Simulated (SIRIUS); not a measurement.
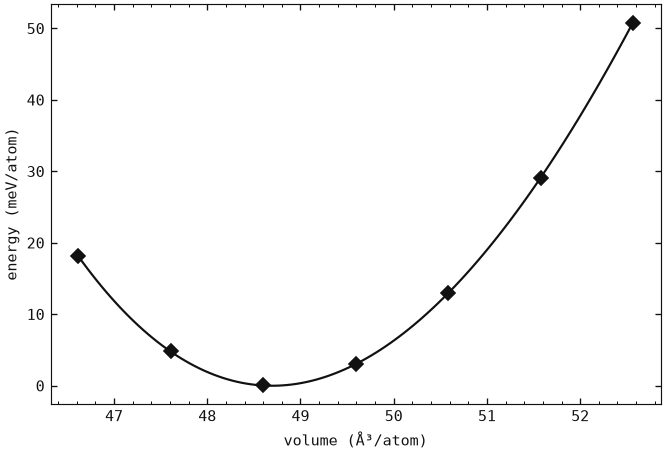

Plotted: energy against volume for WS₂, space group P-6m2 (No. 187).

Structure:
```xyz
3
Lattice="3.1835 0.0000 0.0000 -1.5918 2.7570 0.0000 0.0000 0.0000 16.9506" Properties=species:S:1:pos:R:3 pbc="T T T"
W     0.0000    0.0000    0.0000
S     0.0000    1.8380    1.5595
S     0.0000    1.8380   15.3911
```

Computed with SIRIUS 7.12.0: all-electron LAPW DFT, no spin polarisation; energies at scaled volumes of the given cell, shape and fractions fixed, counted from the fit's minimum, third-order Birch-Murnaghan fit. Level: PBEsol.

k mesh 10×10×2; occupations Fermi–Dirac; smearing width 0.05 eV; potentials all electron FP LAPW; program settings basis apw+lo standard, gk cutoff 3.91 1/bohr, pw cutoff 20 1/bohr.

This calculation gives: equilibrium volume 48.70 Å³/atom and bulk modulus 60.6 GPa.

Now the level changes from PBEsol to LDA. Predict the effect.

The equilibrium volume falls from 48.70 to 47.87 Å³/atom (−1.7 %) and the bulk modulus rises from 60.6 to 63.0 GPa (+4.0 %).

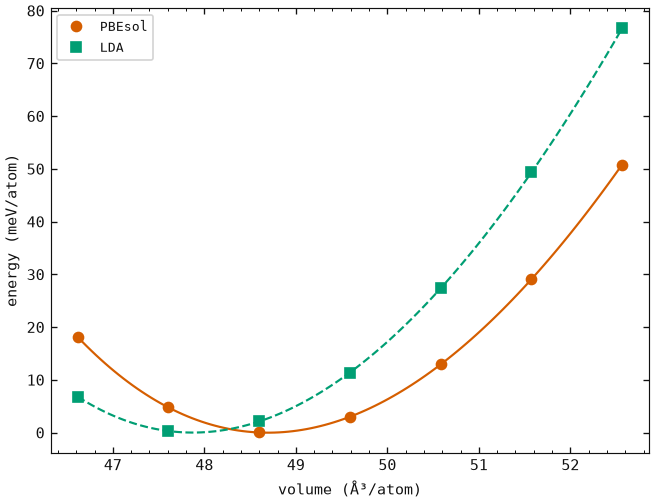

The two results together.

For both, limits of the calculation: the atomic fractions, and in a volume scan the shape, are frozen while scaling, which makes layered, chain and framework solids too stiff.

V0 and the bulk modulus come from third-order Birch–Murnaghan fits.

Wall-clock times with 3 atoms in the input: LDA equation of state, 73 min; PBEsol equation of state, 85 min. They ran on 2 threads of Intel Xeon at 2.5 GHz (Skylake/Cascade Lake). The times give a sense of scale, and aren't a controlled comparison. The hosts were shared, so the times are rough.
